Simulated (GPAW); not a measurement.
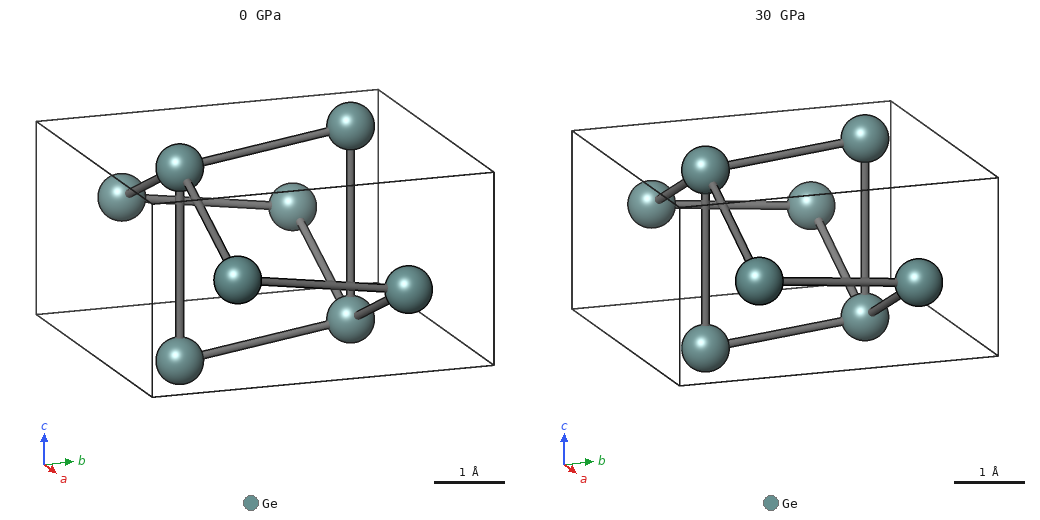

Ge, space group Imma (No. 74), relaxed (cell and atoms) under a series of hydrostatic pressures; the conventional cell is drawn at the lowest and the highest, to one scale (sticks follow a distance rule). The start was a structure listed in the Materials Project. This isn't the form of Ge at room conditions, which is diamond.

Alike in all runs: GPAW 26.7.0; functional PBEsol; potentials PAW data sets generated in the run's folder for this functional; cutoff 600 eV; k mesh 8 × 8 × 8 on the run's cell of 2 atoms; occupations fermi-dirac, width 0.05 eV; no spin polarisation; no spin-orbit coupling.

| pressure (GPa) | volume (Å³/atom) | a (Å) | b (Å) | c (Å) |
| --- | --- | --- | --- | --- |
| -0.1 | 18.334 | 4.890 | 5.222 | 2.872 |
| 1.9 | 17.906 | 4.855 | 5.182 | 2.847 |
| 5.0 | 17.322 | 4.804 | 5.124 | 2.815 |
| 10.1 | 16.556 | 4.739 | 5.048 | 2.768 |
| 20.0 | ? | ? | ? | ? |
| 30.0 | 14.676 | 4.543 | 4.871 | 2.652 |

Q: What equation of state do the given rows imply, and what volume does it predict for the missing row?

A: The fit gives V0 = 18.32 Å³/atom, B0 = 78 GPa and B0′ = 5.0, which puts the volume at 20.0 GPa at 15.47 Å³/atom. The run gave volume 15.485 Å³/atom; a 4.640 Å; b 4.939 Å; c 2.702 Å.

Q: Which axis yields most up to 30 GPa?

A: The c axis: a −7.1 %, b −6.7 %, c −7.7 %, against −20.0 % in volume.

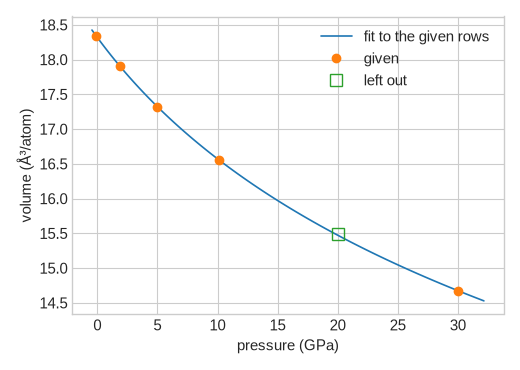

Volume against pressure, with the fit. The structure was kept in its own symmetry, so a change to another phase within this range wouldn't be seen.

Caveat: the grids may change between steps.

Cost: 6 timed runs behind this (PBEsol cell relaxation; inputs of 2 atoms) took 2.7 to 5.2 min of wall time each (median 3.2 min), on one thread of Arm Neoverse V2. The hosts were shared, so the times are rough.
